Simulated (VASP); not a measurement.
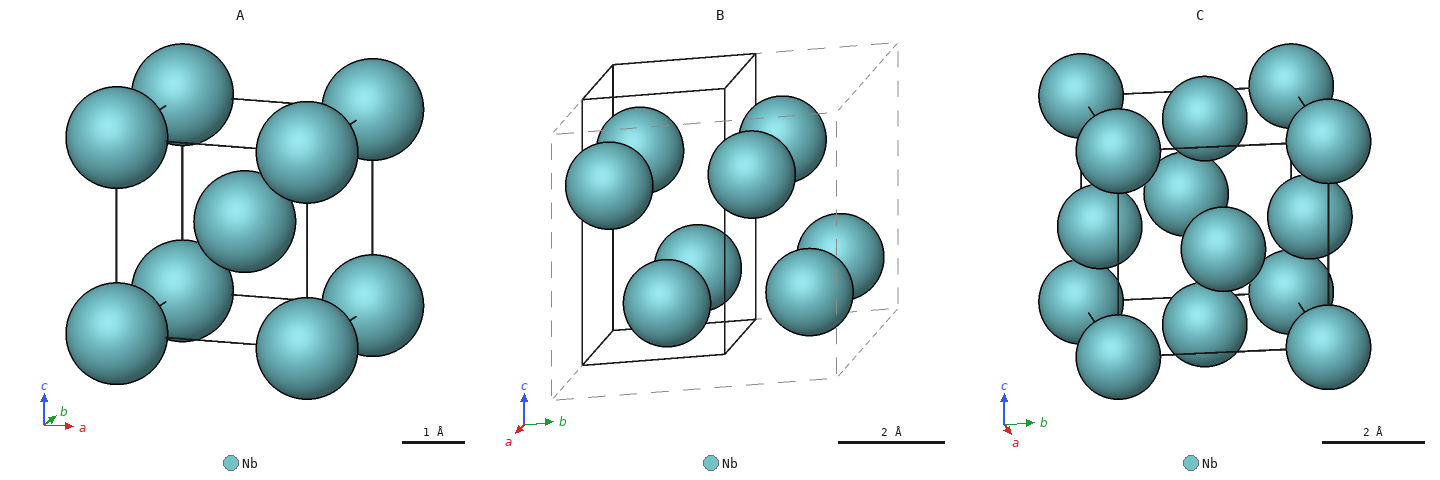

Three structures of Nb, each relaxed (cell and atoms) at zero pressure; conventional cells in solid outline, small ones repeated, each panel with its own scale. Alike in all runs: VASP 6.6.1; functional PBEsol; VASP's PAW PBE potentials, release 64 (Nb_pv); cutoff 580 eV; occupations gaussian, width 0.1 eV; no spin polarisation; no spin-orbit coupling.

Question: Give the type and space group of each panel.

Answer: A: body-centred cubic (W type), Im-3m; B: hexagonal close-packed (Mg type), P6₃/mmc; C: face-centred cubic (Cu type), Fm-3m.

Question: Which of these is lowest in energy, and how far above it do the others lie?

Answer: A, then B (+312 meV/atom) and C (+343 meV/atom), static energies at zero smearing.

Question: Collect the results in a table.

Answer:
| panel | space group | E − E(lowest) (meV/atom) | volume (Å³/atom) |
| --- | --- | --- | --- |
| A | Im-3m | 0 | 17.8 |
| B | P6₃/mmc | 312 | 18.3 |
| C | Fm-3m | 343 | 18.3 |

The starts are database entries or structure types tried for this composition, and the most stable form need not be among them.

Time and hardware: 3 timed runs behind this (PBEsol cell relaxation) took 26 s to 4.6 min of wall time each, on one MPI rank of Intel Xeon 6975P-C (Granite Rapids) or Intel Xeon Platinum 8259CL (Skylake/Cascade Lake). Launch command: `mpirun -np 1 vasp_std > vasp.out`. The hosts were shared with other jobs.
